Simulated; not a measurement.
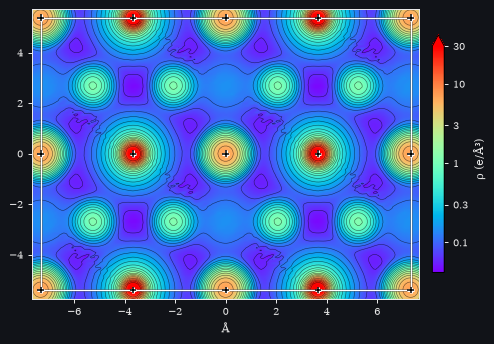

The valence electron density on a plane through atoms (crosses mark nuclei in the plane).

The calculation used DFT PBEsol, scalar-relativistic, plane waves, PAW.

Candidates:
A. Ca5Ge3, a = 7.62 Å, b = 7.62 Å, c = 14.65 Å, α = 90.00°, β = 90.00°, γ = 90.00°. Space group I4/mcm.
B. Ga2I3, a = 7.60 Å, b = 8.33 Å, c = 13.57 Å, α = 90.00°, β = 122.61°, γ = 90.00°. Space group P2₁/c.

### Which system is this?

Candidate A: Ca5Ge3 on the (11̄0) plane of the conventional cell, which holds Ca and Ge.

Cost: of two timed runs behind this (inputs of 16 to 20 atoms), the shorter took 3.6 min of wall time and the longer 12 min, on 8 threads of Arm Neoverse V1. The hosts were shared with other jobs. The program was a development build.
